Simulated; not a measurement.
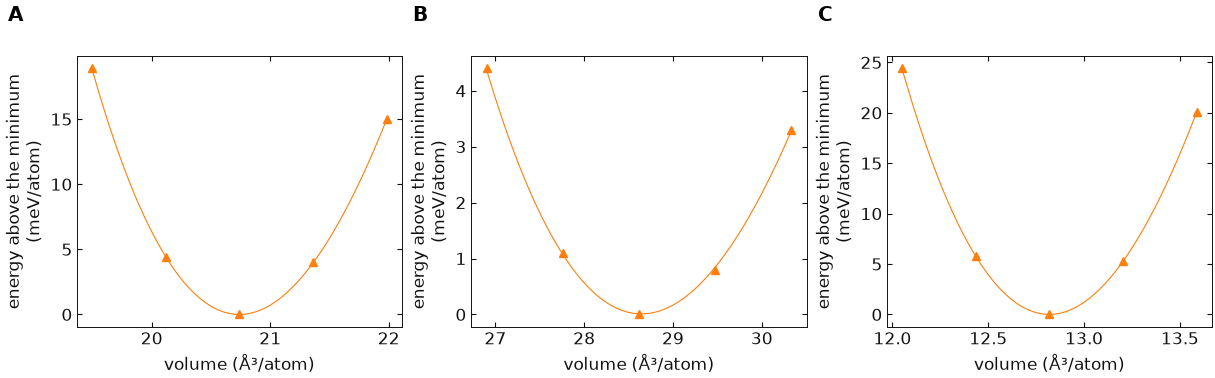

Each panel shows the energy above the minimum against volume for one of these solids: CdS, Fm-3m (No. 225); CsH, Pm-3m (No. 221); ScC, Fm-3m (No. 225).

Calculation: third-order Birch-Murnaghan fit to density functional energies at scaled volumes of the given relaxed cell, shape and atoms relaxed at each volume (as far as symmetry leaves them free); energies count from the fitted minimum; plane waves with PAW datasets, Γ-centred k mesh. Level: PBE, no spin polarisation.

**Which panel belongs to which solid?**

A is CdS (energy above the minimum from 0.0 meV/atom to 18.9 meV/atom, V0 20.74 Å³/atom, B0 72 GPa); B is CsH (energy above the minimum from 0.0 meV/atom to 4.4 meV/atom, V0 28.65 Å³/atom, B0 11.7 GPa); C is ScC (energy above the minimum from 0.0 meV/atom to 24.4 meV/atom, V0 12.82 Å³/atom, B0 153 GPa).

For CdS, limits of the calculation: a crossing between the sampled k points may be missed.

Run times: 15 of the runs behind this (inputs of 2 atoms) needed 0.76 to 13 s of wall time each (median 2.7 s), on one thread of Arm Neoverse V1 or Arm Neoverse V2 (where recorded). Some hosts were shared with other jobs. The program was a development build.
